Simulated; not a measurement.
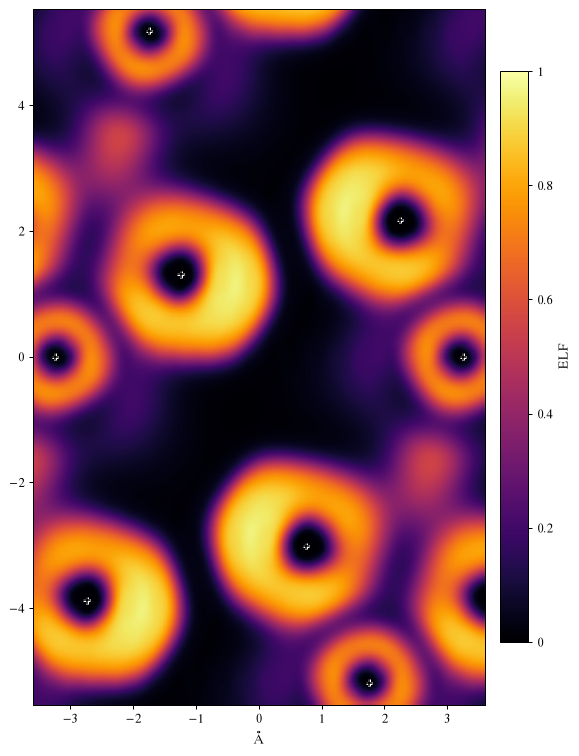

The electron localisation function on a plane through atoms (crosses mark nuclei in the plane).

Level of theory: DFT, r2SCAN, plane waves, PAW.

Candidates:
A. WS2, a = 3.12 Å, b = 3.17 Å, c = 6.49 Å, α = 76.19°, β = 76.28°, γ = 61.73°. Space group P1; started from the 3R (MoS2) bulk prototype, which need not be the ambient phase; changed on purpose from its base cell (shear xy strain -4.0%).
B. HfS3, a = 5.10 Å, b = 3.60 Å, c = 8.98 Å, α = 90.00°, β = 97.43°, γ = 90.00°. Space group P2₁/m; a cell that goes back to a database of computed crystals (as listed there, or changed since), not necessarily the ambient phase; started from the database structure prototype, which need not be the ambient phase.

Which system is this?

Answer. Candidate A: WS2 on the (11̄0) plane of the conventional cell, which holds W and S. W–S (2.39 Å): the ELF peaks at about 0.85 in the valence shell of S, 0.8 Å from its nucleus, and is about 0.50 at the midpoint.

Run times: of two timed runs behind this (r2SCAN single point; inputs of 3 to 8 atoms), the shorter needed 52 s of wall time and the longer 80 s, on 4 threads of AMD EPYC (Zen 3). The hosts were shared with other jobs. The program was a development build.
